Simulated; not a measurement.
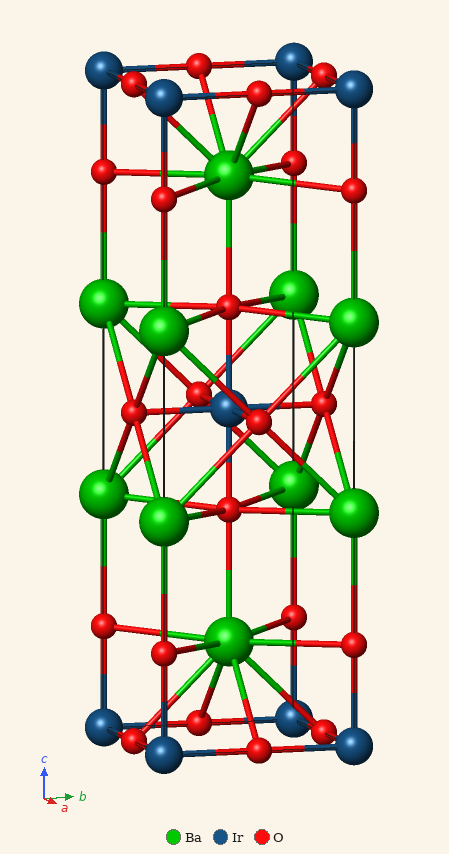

A ball-and-stick rendering, viewed slightly off an axis. The lines enclose the conventional unit cell; boundary atoms appear with their images.

Bonds shown: Ba–O up to 3.47 Å, Ir–O up to 2.58 Å (cut-off distances).

**Determine the stoichiometry.**

Ba2IrO4. The cell holds 4 Ba, 2 Ir, 8 O, counting shared atoms by their share.

**Give the crystal system and centring.**

Body-centred tetragonal.

**Space group?**

I4/mmm (No. 139), with Ba on 4e, Ir on 2a, O on 4c and O on 4e.

**Identify the structure type.**

K₂NiF₄ type.

**Describe the coordination of Ir.**

Each Ir has six O in an octahedral arrangement.

**Is the bonded network molecular, chain-like, layered or three-dimensional?**

With all bonds counted the structure is a three-dimensional framework. Leaving out the bonds to Ba, what remains is IrO4 layers parallel to (001).

The model was built from a structure listed in the Materials Project. Earlier steps of the study, as a rule a relaxation of our own, may have changed the cell and positions, so they can lie some per cent off the listed ones. An electronic-structure calculation with the program was run on it.

At this level of theory the run's own cell isn't at rest (stretched, at -5 GPa), so its distances can differ from those at equilibrium, the more so the softer the solid.

Time and hardware: a run of the PBEsol single point behind this (7 atoms in its input) took 19 s of wall time on 2 threads of AMD EPYC 7R43 (Zen 3), with a peak memory of 0.54 GiB. Launch command: `dft run input.yaml --threads 2 --pin off --max-ram 5120MiB --backend cpu --events-out ev --progress --plain --runs-dir out`. The host was shared with other jobs. The program was a development build.
